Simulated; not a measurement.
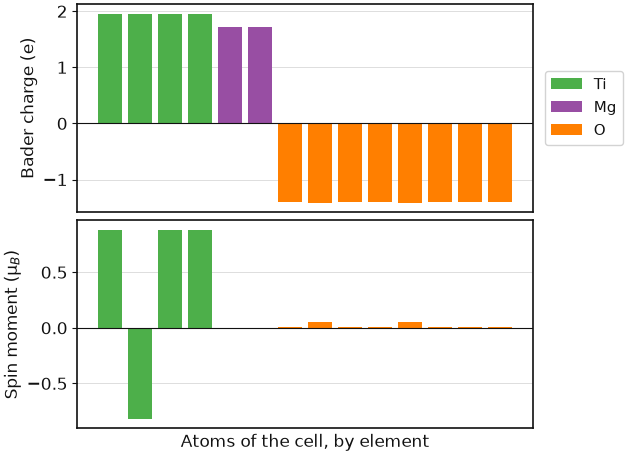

Bader charges of the atoms (positive: electrons lost), with their spin moments below.

System: MgTi$_{2}$O$_{4}$, space group Fd-3m, 14 atoms in the cell, a database entry, rescaled.

```yaml
crystal:
  lattice:
    - [0.00000, 4.22976, 4.22976]
    - [4.22976, 0.00000, 4.22976]
    - [4.22976, 4.22976, 0.00000]
  atoms:
    - { symbol: O, position: [0.37500, 0.37500, 0.37500] }
    - { symbol: O, position: [0.37500, 0.87500, 0.87500] }
    - { symbol: O, position: [0.37500, 0.37500, 0.87500] }
    - { symbol: O, position: [0.87500, 0.37500, 0.87500] }
    - { symbol: O, position: [0.87500, 0.37500, 0.37500] }
    - { symbol: O, position: [0.87500, 0.87500, 0.87500] }
    - { symbol: O, position: [0.37500, 0.87500, 0.37500] }
    - { symbol: O, position: [0.87500, 0.87500, 0.37500] }
    - { symbol: Ti, position: [0.62500, 0.62500, 0.62500] }
    - { symbol: Ti, position: [0.12500, 0.62500, 0.62500] }
    - { symbol: Ti, position: [0.62500, 0.62500, 0.12500] }
    - { symbol: Ti, position: [0.62500, 0.12500, 0.62500] }
    - { symbol: Mg, position: [0.00000, 0.00000, 0.00000] }
    - { symbol: Mg, position: [0.25000, 0.25000, 0.25000] }
```

Level of theory: DFT with PBE, PAW plane waves, Ueff = 3.33 eV on Ti d, spin-polarised, 5×5×5 k mesh, 420 eV cutoff, Fermi-Dirac smearing of 0.1 eV.

**Which way does charge flow, and how much?**

The Bader charges are Ti +1.96 e, Mg +1.72 e and O −1.41 e. Summed over the cell, Ti gives up most (7.8 e) and O takes most (11.3 e).

**Which atoms carry the moments, and how are they ordered?**

The largest moments sit on Ti, up to 0.9 μB, 3 up and 1 down; the cell's net moment is 2.0 μB.

The atoms aren't at rest in this cell (largest force 3.0 eV/Å), so the relaxed material can differ. Some starting moments didn't survive the run. The cell is at 11 GPa in this functional.

The run behind this (14 atoms in its input) took 2.6 min on 2 threads (processor not recorded). The program was a development build.
